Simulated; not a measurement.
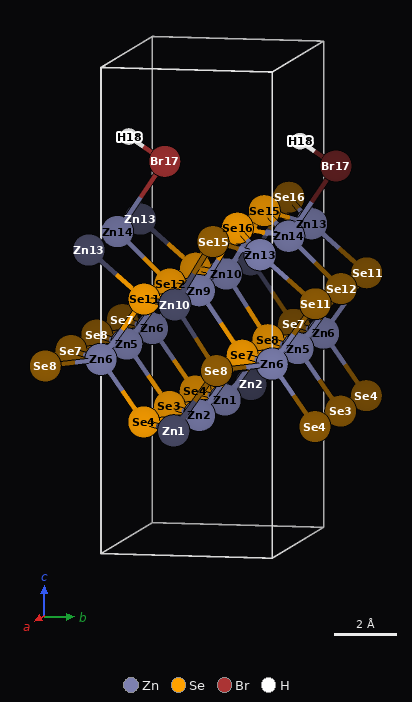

Figure 1. The input geometry (ball-and-stick view of the cell of the calculation, with the vacuum cut short, seen slightly off an axis; neighbours outside the cell are drawn fainter; atoms are numbered from 1 in the order of the input). An atom can appear more than once, as a periodic image.

# Single-point calculation of Zn8HSe8Br (part 1 of 2)

Zn8HSe8Br (slab, 18 atoms in the cell), computed with DFT PBE+D3(BJ), scalar-relativistic, plane waves, PAW, no spin polarisation.

The structure derives from an entry of the Crystallography Open Database. It belongs to a series of runs on one base structure; here: the whole at its places in the relaxed adsorbed structure. Figures and captions count atoms from 1; the log counts them from 0 in places.

What the program printed
```
Engine: dft, x86_64-unknown-linux-gnu
Pseudopotentials: kind: paw
Pseudopotential: Zn, paw, valence charge 12, recommended cutoff 420 eV (normal), Zn.paw
Pseudopotential: Se, paw, valence charge 16, recommended cutoff 420 eV (normal), Se.paw
Pseudopotential: Br, paw, valence charge 7, recommended cutoff 420 eV (normal), Br.paw
Pseudopotential: H, paw, valence charge 1, recommended cutoff 420 eV (normal), H.paw
Functional definition: PBE
  parameter kappa = 0.804
  parameter beta = 0.06672455060314922
  exchange = pbe_x(kappa = kappa, mu = beta*pi^2/3)
  correlation = pbe_c(beta = beta)
Crystal: 18 atoms, lattice volume = 1135.811 Å³
Basis set: ecut = 420 eV, 22243 PW (Γ), exchange–correlation on 108×80×360 points (8 copies of the dense FFT grid, shifted against one another)
Bands: 140, of which v1, the nominal top of the filled ones, is band 116 counted from 1 (115 counted from 0)
Symmetry: 1 space group operations
Space group: P1 (ITA 1), of the structure as read, at distance tolerance 1.0e-4 Å
k-points: 4 of 6 (time reversal used)
Non-local potential: Zn, projectors of the file, l = 0: 2, l = 1: 2, l = 2: 3, l = 3: 1
Non-local potential: Se, projectors of the file, l = 0: 2, l = 1: 2, l = 2: 3, l = 3: 1
Non-local potential: Br, projectors of the file, l = 0: 2, l = 1: 2, l = 2: 2
Non-local potential: H, projectors of the file, l = 0: 2, l = 1: 1
PAW form: soft (Blöchl's): semilocal exchange-correlation on the pseudo side does not see the compensation charge
PAW one-centre angular grid: Zn, 590 points (default); XC on 64 Gauss nodes
PAW one-centre angular grid: Se, 590 points (default); XC on 64 Gauss nodes
PAW one-centre angular grid: Br, 110 points (default); XC on 64 Gauss nodes
PAW one-centre angular grid: H, 110 points (default); XC on 64 Gauss nodes
Initial density: superposition of atomic densities (neutral atoms: chi_scale 0, normalization atom), corrected by the library's trained network
Initial wavefunctions: pseudopotential atomic-orbital guess
Functional: x = pbe(κ = 0.804, μ = 0.2195149727645171), c = pbe(β = 0.06672455060314922)
SCF iter   1: F=—  HF=-73116.910206 eV  |F-HF|=—  |Δ(HF+E_count)|=         —  Δρ=8.22e-4  dr2=3.25e-2  ethr=1.77e-3  p=-0.034 e·Å  D=-5.35e-3 V/Å  ΔV_dip=0.13 eV  dr2_dipole=9.47e-3  V_vac-E_F(+/−)=4.51/4.38 eV  ⟨swp⟩=8.0  Hψ=2527  notcnv=0  defer=36
efield: sawtooth ramp at fractional position 0.9745 (placed from the atoms, in the widest stretch of the axis that holds none; the zero of the levels goes with the place), width 0.0400; the density the first Hamiltonian is built on has a dipole p = -0.034 e·Å; the dipole correction subtracts the counter field D = -5.35e-3 V/Å, which shifts the + side's vacuum level by +0.13 eV against the − side's; the planar-averaged density in the ramp window peaks in size at 5.4e-6 e/Å³
preconditioner: auto → Resta (q_TF=auto, 2.094 Å⁻¹)  ε∞=2.7  [insulator: Δε(μ)=1.366 eV  Ē_g=10.392 eV  σ=0.050 eV  W_gap=1.00  n_scr=178 (ndim 8)  ℏωp=13.6 eV  f_vac=0.617  D(μ)=0.00/eV (n_scr^D=0)  ε∞_Penn≈2.7  vacuum switching on, ρ_ref=7.8e-3 e/Å³]
SCF iter   2: F=—  HF=-73116.908700 eV  |F-HF|=—  |Δ(HF+E_count)|=   1.51e-3  Δρ=4.57e-4  dr2=8.06e-3  ethr=1.40e-5  p=0.061 e·Å  D=9.69e-3 V/Å  ΔV_dip=-0.24 eV  dr2_dipole=6.94e-4  V_vac-E_F(+/−)=4.28/4.52 eV  ⟨swp⟩=2.0  Hψ=967  notcnv=0  defer=68
SCF iter   3: F=—  HF=-73116.908503 eV  |F-HF|=—  |Δ(HF+E_count)|=   1.97e-4  Δρ=2.44e-4  dr2=1.03e-3  ethr=3.47e-6  p=0.054 e·Å  D=8.63e-3 V/Å  ΔV_dip=-0.22 eV  dr2_dipole=1.07e-4  V_vac-E_F(+/−)=4.28/4.50 eV  ⟨swp⟩=2.0  Hψ=598  notcnv=0  defer=68
SCF iter   4: F=—  HF=-73116.909438 eV  |F-HF|=—  |Δ(HF+E_count)|=   9.35e-4  Δρ=9.95e-5  dr2=3.26e-4  ethr=4.44e-7  p=0.074 e·Å  D=1.18e-2 V/Å  ΔV_dip=-0.30 eV  dr2_dipole=1.76e-5  V_vac-E_F(+/−)=4.21/4.51 eV  ⟨swp⟩=2.0  Hψ=793  notcnv=0  defer=68
SCF iter   5: F=—  HF=-73116.909498 eV  |F-HF|=—  |Δ(HF+E_count)|=   5.92e-5  Δρ=3.82e-5  dr2=2.00e-5  ethr=1.40e-7  p=0.076 e·Å  D=1.21e-2 V/Å  ΔV_dip=-0.30 eV  dr2_dipole=7.81e-7  V_vac-E_F(+/−)=4.21/4.51 eV  ⟨swp⟩=2.0  Hψ=760  notcnv=0  defer=68
SCF iter   6: F=—  HF=-73116.909478 eV  |F-HF|=—  |Δ(HF+E_count)|=   1.92e-5  Δρ=2.60e-5  dr2=5.70e-6  ethr=8.64e-9  p=0.077 e·Å  D=1.23e-2 V/Å  ΔV_dip=-0.31 eV  dr2_dipole=5.05e-8  V_vac-E_F(+/−)=4.20/4.51 eV  ⟨swp⟩=2.0  Hψ=864  notcnv=0  defer=70
SCF iter   7: F=—  HF=-73116.909478 eV  |F-HF|=—  |Δ(HF+E_count)|=   7.83e-8  Δρ=7.62e-6  dr2=6.59e-7  ethr=2.46e-9  p=0.077 e·Å  D=1.23e-2 V/Å  ΔV_dip=-0.31 eV  dr2_dipole=5.99e-8  V_vac-E_F(+/−)=4.20/4.51 eV  ⟨swp⟩=3.0  Hψ=820  notcnv=0  defer=70
SCF iter   8: F=-73116.909479 eV  HF=-73116.909479 eV  |F-HF|=2.89e-7  |Δ(HF+E_count)|=   4.01e-7  Δρ=3.00e-6  dr2=9.35e-8  ethr=4.31e-11  p=0.077 e·Å  D=1.23e-2 V/Å  ΔV_dip=-0.31 eV  dr2_dipole=4.94e-11  V_vac-E_F(+/−)=4.20/4.51 eV  ⟨swp⟩=15.2  Hψ=3698  notcnv=0
SCF 1 converged in 8 iterations: F = -73116.909479 eV  dr2 = 9.35e-8
  greatest PAW one-centre occupation: 1.000 electrons in one spin orbital (limit 2), on the Se atom at site 11 (counted from 0), in its partial waves of l = 2
```

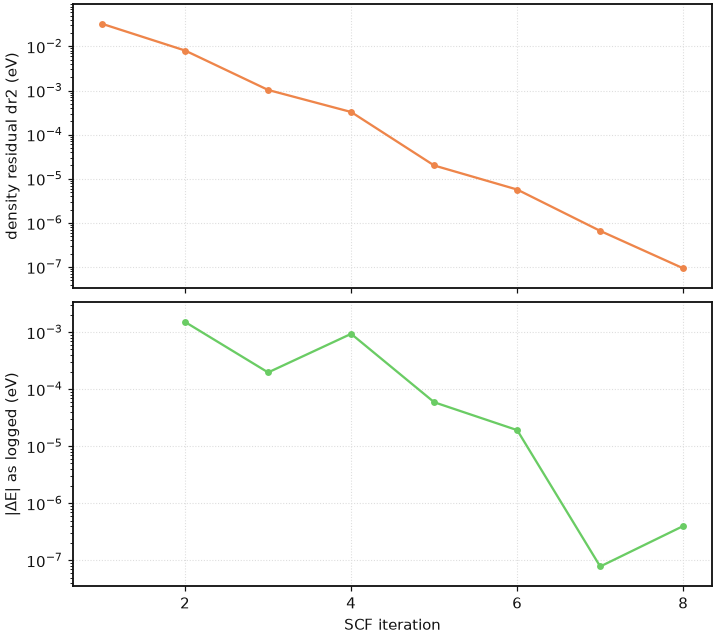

Figure 2. Convergence of the self-consistent field: density residual dr2 and size of the energy change against the SCF iteration. The residual falls at every step.

```
SCF converged after 8 iterations
Free energy (F): -73116.909479 eV
Harris-Foulkes:  -73116.909479 eV  (|F-HF|=2.89e-7)
Internal energy: -73116.909479 eV  (E = F + TS)
E sigma→0 (E₀):  -73116.909479 eV
Fermi energy:    -0.329729 eV
Dipole field:    D = 0.012276 V/Å  (p = 0.077053 e·Å, saw-weighted, corrected)
Work function:   Φ+ = 4.2039 eV   Φ− = 4.5122 eV
Levels:          The Fermi level and band energies are counted from a zero that moves with the ramp; work functions are not
--- Per-component energies (eV) ---
  E_band       = -4831.545402
  E_kinetic    = 2138.955045
  E_local      = -238844.538435  (includes V_loc(G=0)·N_el)
  E_nonlocal   = 220.213798
  E_hartree    = 117199.152114
  E_xc         = -2199.194422
  E_vxc        = -1308.546180  (∫ρ·V_xc dr)
  E_paw        = -32163.065632  (= ΣΔE_a)
  E_vpaw       = -1439.482792  (= ΣTr[D̂ρ^β])
  E_aug_tail   = -0.008617  (compensation charges beyond the density's cutoff)
  E_efield     = 0.000473  (sawtooth field / dipole correction)
  E_vefield    = 3.555111  (∫n·V_field dr)
  E_ewald      = 80535.598263
  E_disp       = -4.022065  (pairwise vdW)
  E_smearing   = -0.000000  (= −TS)
  E_closure    = 0.000000  (closes the sum)
  Σ components = -73116.909479   (vs F -73116.909479, Δ=0.00e0)
--- Forces (eV/Å), atoms counted from 1 ---
  atom   1  Zn     0.00362595    -0.96062863     1.01283968
  atom   2  Zn     0.00013144    -0.94896235     1.00299677
  atom   3  Se     0.00609828     0.43770317    -0.93663057
  atom   4  Se    -0.00138027     0.43250970    -0.92590647
  atom   5  Zn    -0.01926730     0.25375994    -0.01024345
  atom   6  Zn     0.01527530     0.28200432    -0.00033861
  atom   7  Se     0.03957742     0.25991090    -0.10181260
  atom   8  Se     0.02944878     0.23788433    -0.04041736
  atom   9  Zn    -0.00106320     0.00589352     0.00147583
  atom  10  Zn     0.00175141     0.00040188     0.00460463
  atom  11  Se     0.00426937    -0.00035556    -0.00005858
  atom  12  Se    -0.00613532    -0.00354057     0.00507891
  atom  13  Zn    -0.00066860    -0.00142687     0.00394635
  atom  14  Zn    -0.00897281    -0.00237145    -0.00492378
  atom  15  Se    -0.00250481    -0.00575139    -0.00521380
  atom  16  Se     0.00760754     0.00469293    -0.00958656
  atom  17  Br    -0.03135118     0.00143057     0.00930054
  atom  18  H     -0.03645383     0.00681021    -0.00506732
  max |Σ_I F_I| component: 4.36e-5 eV/Å
--- Band table (eV) ---
  k-point 0: bands = ["-47.9404", "-47.9350", "-47.9316", "-47.9299", "-47.9286", "-47.9224", "-47.9213", "-47.9208", "-47.9176", "-47.9167", "-47.9144", "-47.9122", "-47.9059", "-47.9040", "-47.9036", "-47.9001", "-47.8937", "-47.8900", "-47.8847", "-47.8810", "-47.5901", "-47.5844", "-47.5668", "-47.5607", "-47.5546", "-47.5362", "-47.5350", "-47.5295", "-47.5156", "-47.5103", "-47.3867", "-47.3852", "-47.3822", "-47.3808", "-47.3008", "-47.2960", "-47.2801", "-47.2755", "-47.2584", "-47.2536", "-16.8426", "-14.0718", "-13.5313", "-13.4548", "-13.3868", "-13.1098", "-12.9352", "-12.8290", "-12.6302", "-7.6320", "-7.6001", "-7.5890", "-7.5264", "-7.5100", "-7.5018", "-7.4961", "-7.4776", "-7.4614", "-7.4506", "-7.4465", "-7.4322", "-7.4107", "-7.4071", "-7.4006", "-7.3666", "-7.3625", "-7.3349", "-7.3261", "-7.3069", "-7.3050", "-7.2966", "-7.2768", "-7.2737", "-7.2622", "-7.2559", "-7.2473", "-7.2382", "-7.2239", "-7.2021", "-7.1849", "-7.1675", "-7.1639", "-7.1512", "-7.1388", "-7.1328", "-7.0892", "-7.0841", "-7.0609", "-7.0421", "-6.9830", "-5.5719", "-5.4687", "-5.4089", "-5.2913", "-5.0205", "-4.9674", "-4.3653", "-3.8922", "-3.7638", "-3.6475", "-3.5933", "-3.3032", "-3.0954", "-2.9124", "-2.8877", "-2.8630", "-2.7579", "-2.6315", "-2.5940", "-2.1757", "-2.1009", "-1.7177", "-1.4913", "-1.3535", "-1.2765", "-1.0245", "0.3650", "1.3776", "1.5720", "1.7758", "2.3184", "2.4208", "2.7058", "2.8313", "2.9549", "3.0721", "3.1203", "3.4158", "3.4435", "3.6406", "3.7998", "3.9553", "4.2868", "4.4778", "4.7233", "4.9643", "5.1522", "5.1760", "5.1934", "5.3466"]
```

The PBE+D3(BJ) single point behind this (18 atoms in its input) took 42 s on 4 threads of Intel Xeon at 2.5 GHz (Skylake/Cascade Lake), with a peak memory of 2.6 GiB. Launch command: `dft run input.yaml --threads 4 --pin off --max-ram 10240MiB --backend cpu --events-out ev --progress --plain --runs-dir out`. The host was shared with other jobs. The program was a development build.
